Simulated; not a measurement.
# GdMnSi: single-point calculation (part 1 of 2)

GdMnSi (6 atoms in the cell), computed with DFT PBE, scalar-relativistic, plane waves, PAW, spin-polarised.

The structure derives from an entry of the Crystallography Open Database. Figures and captions count atoms from 1; the log counts them from 0 in places.

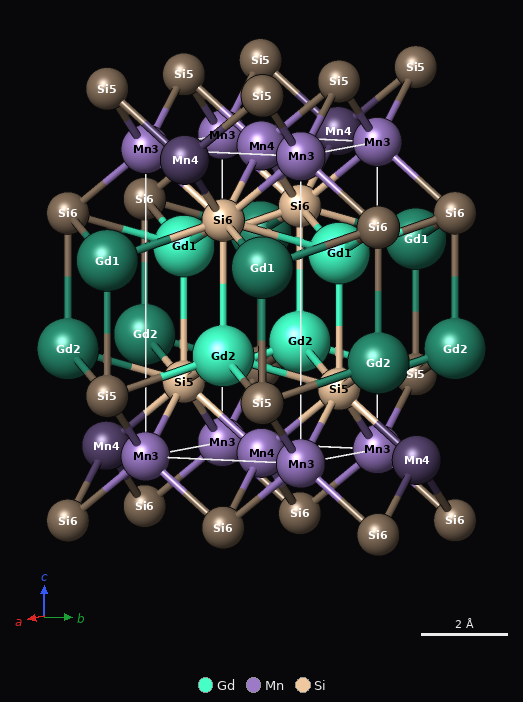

The structure (ball-and-stick view of the cell of the calculation, seen at an oblique angle; neighbours outside the cell are drawn fainter; atoms are numbered from 1 in the order of the input). An atom can appear more than once, as a periodic image.

Input file
```yaml
crystal:
  lattice:
    - [4.02934214, 0.0, 0.0]
    - [0.0, 4.02934214, 0.0]
    - [0.0, 0.0, 7.18378728]
  atoms:
    - { symbol: Gd, position: [0.5, 0.0, 0.661], spin: 7.0 }
    - { symbol: Gd, position: [0.0, 0.5, 0.339], spin: 7.0 }
    - { symbol: Mn, position: [0.0, 0.0, 0.0], spin: 3.5 }
    - { symbol: Mn, position: [0.5, 0.5, 0.0], spin: 3.5 }
    - { symbol: Si, position: [0.5, 0.0, 0.22] }
    - { symbol: Si, position: [0.0, 0.5, 0.78] }
basis:
  ecutwfc: 420
kpoints:
  mp_grid: { grid: [4, 4, 4] }
hamiltonian:
  xc: pbe
scf:
  occupations: { method: gaussian, width: 0.1 }
  lower_state_search: "off"
output:
  forces: true
  stress: true
  eigenvalues: true
  populations: true
  hubbard: { sites: [{ species: Gd, l: f }] }
magnetization:
  spin_polarized: true
```

Run on 8 threads of Intel Xeon @ 2.50GHz (Skylake/Cascade Lake), 32 GiB of memory available, shared host.

Launched with:
```bash
dft run input.yaml --threads 8 --pin off --max-ram 14336MiB --backend cpu --events-out ev --progress --plain --runs-dir out
```

Output
```
Gd: projections on atomic orbitals take those of the free atom [Kr 4d10] 4f7 5s2 5p6 5d1 6s2, of charge +0.00 (hamiltonian.pseudopotentials.projection_atoms); the dataset's partial waves leave at most 2.5e-4 of an orbital's norm unspanned inside its sphere
Engine: dft, x86_64-unknown-linux-gnu
Pseudopotentials: kind: paw
Pseudopotential: Gd, paw, valence charge 18, recommended cutoff 420 eV (normal), Gd.paw
Pseudopotential: Mn, paw, valence charge 15, recommended cutoff 420 eV (normal), Mn.paw
Pseudopotential: Si, paw, valence charge 4, recommended cutoff 420 eV (normal), Si.paw
Functional definition: PBE
  parameter kappa = 0.804
  parameter beta = 0.06672455060314922
  exchange = pbe_x(kappa = kappa, mu = beta*pi^2/3)
  correlation = pbe_c(beta = beta)
Crystal: 6 atoms, lattice volume = 116.633 Å³
Basis set: ecut = 420 eV, 2313 PW (Γ), exchange–correlation on 54×54×100 points (8 copies of the dense FFT grid, shifted against one another)
Bands: 57, of which v1, the nominal top of the filled ones, is band 37 counted from 1 (36 counted from 0)
Symmetry: 16 space group operations
Space group: P4/nmm (ITA 129), of the structure as read, at distance tolerance 4.9e-5 Å
Magnetic group: BNS 129.411 (UNI 1071), of the structure as read, at distance tolerance 4.9e-5 Å
k-points: 18 of 64
Non-local potential: Gd, projectors of the file, l = 0: 3, l = 1: 2, l = 2: 2, l = 3: 3
Non-local potential: Mn, projectors of the file, l = 0: 3, l = 1: 2, l = 2: 3, l = 3: 1
Non-local potential: Si, projectors of the file, l = 0: 2, l = 1: 2, l = 2: 2
PAW form: soft (Blöchl's): semilocal exchange-correlation on the pseudo side does not see the compensation charge
PAW one-centre angular grid: Gd, 590 points (default); XC on 64 Gauss nodes
PAW one-centre angular grid: Mn, 590 points (default); XC on 64 Gauss nodes
PAW one-centre angular grid: Si, 110 points (default); XC on 64 Gauss nodes
Initial density: superposition of atomic densities (chi_scale 0.1, normalization cell)
Starting moments: Σ|m| = 21 μB on 4 of 6 sites
Initial wavefunctions: pseudopotential atomic-orbital guess
Functional: x = pbe(κ = 0.804, μ = 0.2195149727645171), c = pbe(β = 0.06672455060314922)
SCF iter   1: F=—  HF=-27732.843489 eV  |F-HF|=—  |Δ(HF+E_count)|=         —  Δρ=2.33e-1 (↑1.63e-1 ↓2.33e-1)  dr2=2.71e1  dr2_m=4.08e1  M=20.134 μB ∫|m|=20.414 μB  β_m=0.30  ethr=3.10e-3  ⟨swp⟩=6.5  Hψ=7909  notcnv=0  defer=3
preconditioner: auto → Kerker (q_TF=auto, 2.529 Å⁻¹)  [metal: Δε(μ)=0.014 eV  Ē_g=9.045 eV  σ=0.100 eV  W_gap=0.08  n_scr=36 (ndim 8)  ℏωp=25.3 eV  f_vac=0.000  D(μ)=9.21/eV (n_scr^D=108)]
spin=Collinear: Kerker preconditioning applied to the charge; magnetization (m = ρ↑ − ρ↓) channel mixes plain (no charge-response kernel on spin).
SCF iter   2: F=—  HF=-27734.303489 eV  |F-HF|=—  |Δ(HF+E_count)|=    1.46e0  Δρ=1.52e-1 (↑1.52e-1 ↓1.36e-1)  dr2=3.91e0  dr2_m=2.11e1  M=20.192 μB ∫|m|=20.536 μB  β_m=0.30  ethr=3.10e-3  ⟨swp⟩=3.2  Hψ=4428  notcnv=0  defer=183
SCF iter   3: F=—  HF=-27735.584724 eV  |F-HF|=—  |Δ(HF+E_count)|=    1.28e0  Δρ=1.22e-1 (↑9.71e-2 ↓1.22e-1)  dr2=7.51e0  dr2_m=1.26e1  M=19.906 μB ∫|m|=20.322 μB  β_m=0.30  ethr=3.10e-3  ⟨swp⟩=3.6  Hψ=3812  notcnv=0  defer=176
SCF iter   4: F=—  HF=-27735.817786 eV  |F-HF|=—  |Δ(HF+E_count)|=   2.33e-1  Δρ=7.98e-2 (↑7.37e-2 ↓7.98e-2)  dr2=3.07e-1  dr2_m=6.27e0  M=20.182 μB ∫|m|=20.629 μB  β_m=0.30  ethr=3.10e-3  ⟨swp⟩=2.8  Hψ=3129  notcnv=0  defer=174
SCF iter   5: F=—  HF=-27736.216940 eV  |F-HF|=—  |Δ(HF+E_count)|=   3.99e-1  Δρ=5.68e-2 (↑5.68e-2 ↓5.07e-2)  dr2=1.78e-1  dr2_m=3.08e0  M=20.102 μB ∫|m|=20.578 μB  β_m=0.30  ethr=4.15e-4  ⟨swp⟩=3.6  Hψ=3936  notcnv=0  defer=172
SCF iter   6: F=—  HF=-27736.455018 eV  |F-HF|=—  |Δ(HF+E_count)|=   2.38e-1  Δρ=4.24e-2 (↑3.94e-2 ↓4.24e-2)  dr2=8.56e-2  dr2_m=1.79e0  M=19.934 μB ∫|m|=20.451 μB  β_m=0.30  ethr=2.40e-4  ⟨swp⟩=2.5  Hψ=3398  notcnv=0  defer=172
SCF iter   7: F=—  HF=-27736.579748 eV  |F-HF|=—  |Δ(HF+E_count)|=   1.25e-1  Δρ=3.01e-2 (↑2.87e-2 ↓3.01e-2)  dr2=3.57e-2  dr2_m=9.21e-1  M=19.830 μB ∫|m|=20.365 μB  β_m=0.30  ethr=1.16e-4  ⟨swp⟩=2.3  Hψ=2802  notcnv=0  defer=172
SCF iter   8: F=—  HF=-27736.650857 eV  |F-HF|=—  |Δ(HF+E_count)|=   7.11e-2  Δρ=2.18e-2 (↑2.11e-2 ↓2.18e-2)  dr2=1.44e-2  dr2_m=4.92e-1  M=19.758 μB ∫|m|=20.304 μB  β_m=0.30  ethr=4.83e-5  ⟨swp⟩=2.1  Hψ=2502  notcnv=0  defer=172
Mixer restart at iter 8: flushing history
spin-set hold released at iteration 8 (site moments contracting): the magnetisation degrees of freedom join the quasi-Newton model from the next iteration; the mixer history was flushed
SCF iter   9: F=—  HF=-27736.692627 eV  |F-HF|=—  |Δ(HF+E_count)|=   4.18e-2  Δρ=1.59e-2 (↑1.58e-2 ↓1.59e-2)  dr2=5.74e-3  dr2_m=2.69e-1  M=19.708 μB ∫|m|=20.262 μB  β_m=0.65  ethr=1.94e-5  ⟨swp⟩=2.1  Hψ=3106  notcnv=0  defer=176
SCF iter  10: F=—  HF=-27736.766417 eV  |F-HF|=—  |Δ(HF+E_count)|=   7.38e-2  Δρ=8.44e-3 (↑3.76e-3 ↓8.44e-3)  dr2=2.72e-1  dr2_m=6.97e-3  M=19.462 μB ∫|m|=20.049 μB  β_m=0.53  ethr=7.76e-6  ⟨swp⟩=2.3  Hψ=3820  notcnv=0  defer=176
SCF iter  11: F=—  HF=-27736.750026 eV  |F-HF|=—  |Δ(HF+E_count)|=   1.64e-2  Δρ=2.32e-3 (↑2.32e-3 ↓2.11e-3)  dr2=5.51e-3  dr2_m=4.94e-3  M=19.518 μB ∫|m|=20.091 μB  β_m=0.76  ethr=7.76e-6  ⟨swp⟩=2.1  Hψ=4007  notcnv=0  defer=175
SCF iter  12: F=—  HF=-27736.751079 eV  |F-HF|=—  |Δ(HF+E_count)|=   1.05e-3  Δρ=1.38e-3 (↑3.88e-4 ↓1.38e-3)  dr2=3.74e-3  dr2_m=7.04e-4  M=19.474 μB ∫|m|=20.039 μB  β_m=0.88  ethr=7.44e-6  ⟨swp⟩=2.2  Hψ=3248  notcnv=0  defer=175
SCF iter  13: F=—  HF=-27736.751416 eV  |F-HF|=—  |Δ(HF+E_count)|=   3.37e-4  Δρ=3.56e-4 (↑3.26e-4 ↓3.56e-4)  dr2=3.43e-4  dr2_m=5.15e-5  M=19.462 μB ∫|m|=20.020 μB  β_m=0.72  ethr=5.05e-6  ⟨swp⟩=2.1  Hψ=2824  notcnv=0  defer=175
SCF iter  14: F=—  HF=-27736.751202 eV  |F-HF|=—  |Δ(HF+E_count)|=   2.14e-4  Δρ=2.04e-4 (↑1.64e-4 ↓2.04e-4)  dr2=1.32e-4  dr2_m=5.38e-6  M=19.456 μB ∫|m|=20.012 μB  β_m=0.73  ethr=4.64e-7  ⟨swp⟩=2.0  Hψ=3224  notcnv=0  defer=175
SCF iter  15: F=—  HF=-27736.751172 eV  |F-HF|=—  |Δ(HF+E_count)|=   3.05e-5  Δρ=7.27e-5 (↑4.37e-5 ↓7.27e-5)  dr2=1.92e-5  dr2_m=1.03e-6  M=19.454 μB ∫|m|=20.010 μB  β_m=0.87  ethr=1.78e-7  ⟨swp⟩=2.2  Hψ=2533  notcnv=0  defer=175
SCF iter  16: F=—  HF=-27736.751172 eV  |F-HF|=—  |Δ(HF+E_count)|=   9.11e-7  Δρ=2.37e-5 (↑1.74e-5 ↓2.37e-5)  dr2=2.57e-6  dr2_m=1.10e-7  M=19.455 μB ∫|m|=20.010 μB  β_m=0.93  ethr=2.59e-8  ⟨swp⟩=1.9  Hψ=2152  notcnv=0  defer=175
iter 17 met the thresholds in force, and the SCF goes on: an eigenvalue changes by 0.92 meV, over its tolerance of 0.50 meV (output.eigenvalues, Limitations)
SCF iter  17: F=-27736.751172 eV  HF=-27736.751172 eV  |F-HF|=4.36e-8  |Δ(HF+E_count)|=   3.47e-8  Δρ=6.63e-6 (↑2.26e-6 ↓6.63e-6)  dr2=9.37e-8  dr2_m=1.12e-8  M=19.455 μB ∫|m|=20.010 μB  β_m=0.93  ethr=1.35e-10  ⟨swp⟩=12.3  Hψ=10456  notcnv=0
iter 18 met the thresholds in force, and the SCF goes on: an eigenvalue changes by 1.22 meV, over its tolerance of 0.50 meV (output.eigenvalues, Limitations)
SCF iter  18: F=-27736.751172 eV  HF=-27736.751172 eV  |F-HF|=6.80e-8  |Δ(HF+E_count)|=   1.83e-8  Δρ=4.32e-6 (↑4.32e-6 ↓2.70e-6)  dr2=7.52e-8  dr2_m=1.69e-9  M=19.455 μB ∫|m|=20.010 μB  β_m=1.00  ethr=1.27e-10  ⟨swp⟩=2.6  Hψ=6165  notcnv=0
Mixer restart at iter 18: flushing history
SCF iter  19: F=-27736.751157 eV  HF=-27736.751173 eV  |F-HF|=1.63e-5  |Δ(HF+E_count)|=   9.92e-7  Δρ=5.04e-5 (↑3.49e-5 ↓5.04e-5)  dr2=1.68e-5  dr2_m=9.05e-8  M=19.456 μB ∫|m|=20.011 μB  β_m=1.00  ethr=1.02e-10  ⟨swp⟩=2.7  Hψ=3381  notcnv=0  κ⁻¹=1.0e0(r=1)
SCF iter  20: F=-27736.751172 eV  HF=-27736.751172 eV  |F-HF|=1.50e-9  |Δ(HF+E_count)|=   9.92e-7  Δρ=1.18e-6 (↑1.18e-6 ↓1.04e-6)  dr2=3.77e-9  dr2_m=1.78e-10  M=19.455 μB ∫|m|=20.010 μB  ethr=1.02e-10  ⟨swp⟩=2.9  Hψ=7331  notcnv=0
SCF 1 converged in 20 iterations: F = -27736.751172 eV  dr2 = 3.77e-9
  greatest PAW one-centre occupation: 1.000 electrons in one spin orbital (limit 2), on the Mn atom at site 3 (counted from 0), in its partial waves of l = 1
```

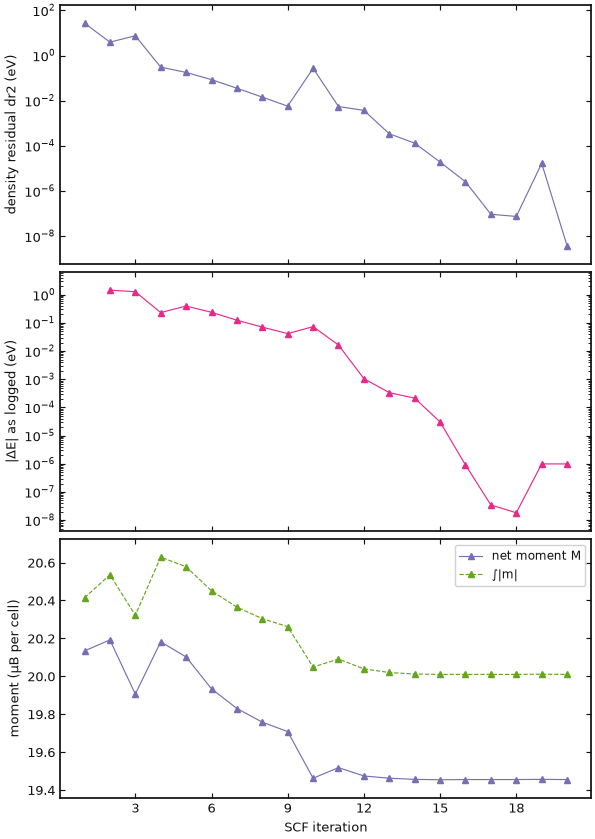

Convergence of the self-consistent field: density residual dr2, size of the energy change and magnetic moment against the SCF iteration. The residual falls unevenly and jumps up by a factor of two or more 2 times on the way down. The net moment goes from 20.1 to 19.5 μB per cell.

```
SCF converged after 20 iterations
an eigenvalue changed by more than its tolerance at an iteration that met the thresholds in force, so the SCF went on 2 times, its first undamped step at iteration 18: the last check found none over its tolerance
Magnetization: 19.4551 μB (46.7276 up, 27.2724 down)
Absolute magnetization: 20.0106 μB (∫|ρ↑−ρ↓|, with the PAW one-centre terms)
Spin contamination: 0.2025 ħ² per cell (⟨S²⟩ above its minimum at these occupations)
Per-site moments (μB) at R_I (Å): [(7.0755046906857135, 1.227047306530684), (7.075504690685713, 1.227047306530684), (2.271852090544185, 1.0562471991561138), (2.271852090544185, 1.0562471991561138), (-0.10205227130359684, 1.0562471991561138), (-0.10205227130359719, 1.0562471991561138)]
Free energy (F): -27736.751172 eV
Harris-Foulkes:  -27736.751172 eV  (|F-HF|=1.50e-9)
Internal energy: -27736.726940 eV  (E = F + TS)
E sigma→0 (E₀):  -27736.739056 eV
Entropy (-TS):   -0.024232 eV (-4.039 meV/atom)
Fermi energy:    12.870662 eV
```

Run time: the PBE single point behind this (6 atoms in its input) took 5.2 s on 8 threads of Intel Xeon Platinum 8259CL (Skylake/Cascade Lake). The machine was shared with other jobs. The program was a development build.
